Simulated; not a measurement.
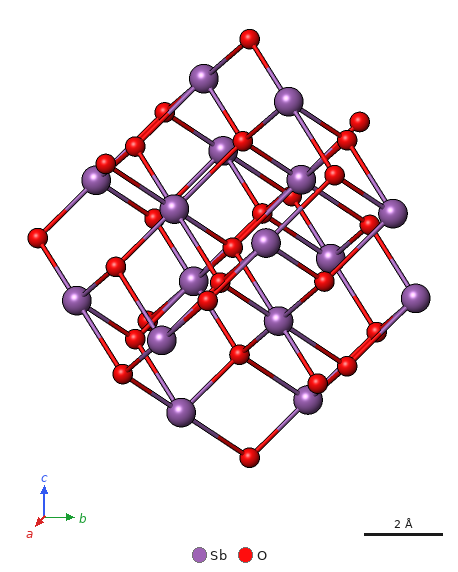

This is the input geometry for a relaxation of a crystal of Sb2O3 (set up in Fd-3m). A ball-and-stick model of the atoms within 5.8 Å of the atom that moves most (axes of the conventional cell (4 times the calculation's cell)), seen slightly off an axis. Lengths and directions refer to the drawn axes.

Level of theory: DFT, PBE, plane-wave PAW, default files, scalar-relativistic.

The input:
```yaml
crystal:
  lattice:
    - [0.0, 5.57, 5.57]
    - [5.57, 0.0, 5.57]
    - [5.57, 5.57, 0.0]
  atoms:
    - { symbol: Sb, position: [0.885, 0.885, 0.885] }
    - { symbol: Sb, position: [0.905, 0.365, 0.365] }
    - { symbol: Sb, position: [0.885, 0.885, 0.345] }
    - { symbol: Sb, position: [0.365, 0.905, 0.365] }
    - { symbol: Sb, position: [0.345, 0.885, 0.885] }
    - { symbol: Sb, position: [0.365, 0.365, 0.365] }
    - { symbol: Sb, position: [0.885, 0.345, 0.885] }
    - { symbol: Sb, position: [0.365, 0.365, 0.905] }
    - { symbol: O, position: [0.77, 0.23, 0.23] }
    - { symbol: O, position: [0.48, 0.02, 0.48] }
    - { symbol: O, position: [0.23, 0.77, 0.77] }
    - { symbol: O, position: [0.02, 0.48, 0.02] }
    - { symbol: O, position: [0.23, 0.77, 0.23] }
    - { symbol: O, position: [0.48, 0.48, 0.02] }
    - { symbol: O, position: [0.77, 0.23, 0.77] }
    - { symbol: O, position: [0.02, 0.02, 0.48] }
    - { symbol: O, position: [0.48, 0.02, 0.02] }
    - { symbol: O, position: [0.23, 0.23, 0.77] }
    - { symbol: O, position: [0.02, 0.48, 0.48] }
    - { symbol: O, position: [0.77, 0.77, 0.23] }
kpoints:
  mp_grid: { grid: [3, 3, 3] }
scf:
  occupations: { method: fermi_dirac, width: 0.02 }
hamiltonian:
  xc: pbe
  pseudopotentials: { kind: paw }
output:
  forces: true
  stress: true
  populations: true
  efg:
    quadrupole_moments_barn: { Sb: -0.543, O: -0.02558 }
    contact_densities: true
  write_density: true
  write_potential: true
  elf: true
  volumetric_format: npy
relax:
  f_tol: 0.02
  max_steps: 60
```

Run as
```bash
dft run input.yaml --threads 1 --pin off --max-ram 3072MiB --backend cpu --events-out ev --progress --plain --runs-dir out
```

Question: What does the optimiser find from here?

Answer: After 5 geometry steps the energy has fallen by 448 meV per atom. The largest force component goes from 2.3 to 0.00015 eV/Å. The largest moves, 0.44 Å, are those of 12 atoms (O9, O10, O11, O12 and others). O10 goes along −b. By element the largest moves are O 0.44 Å, Sb 0.03 Å. The lattice vectors keep their values. Near-neighbour distances that change, for instance: Sb1–O12 2.605 → 2.875 Å, Sb1–O11 2.219 → 2.012 Å. Among the angles between lasting bonds that change: Sb1–O15–Sb7 109.5° → 131.7°, O11–Sb5–O13 109.5° → 96.4°. The space group stays Fd-3m (No. 227).

Step by step:

```json
{"step": "0", "E − E(0), meV/atom": "0.00", "largest force component, eV/Å": "2.3162"}
{"step": "1", "E − E(0), meV/atom": "-261.21", "largest force component, eV/Å": "1.4498"}
{"step": "2", "E − E(0), meV/atom": "-438.73", "largest force component, eV/Å": "0.4557"}
{"step": "3", "E − E(0), meV/atom": "-448.20", "largest force component, eV/Å": "0.0367"}
{"step": "4", "E − E(0), meV/atom": "-448.21", "largest force component, eV/Å": "0.0304"}
{"step": "5", "E − E(0), meV/atom": "-448.23", "largest force component, eV/Å": "0.0002"}
```

The end point in the same view:

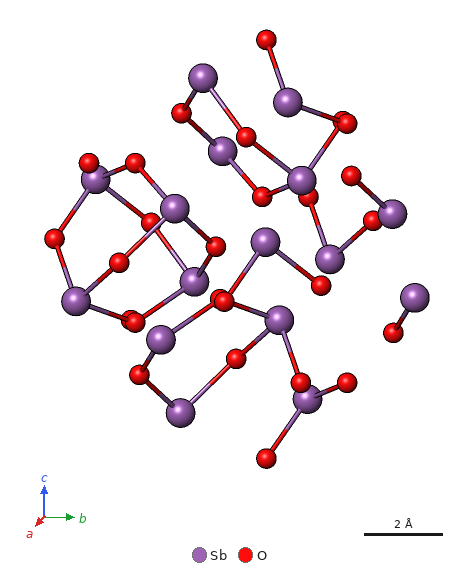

Run time: the run behind this (20 atoms in its input) took 80 s of wall time on one thread of Arm Neoverse V1. The host was shared, so the time is rough. The program was a development build.
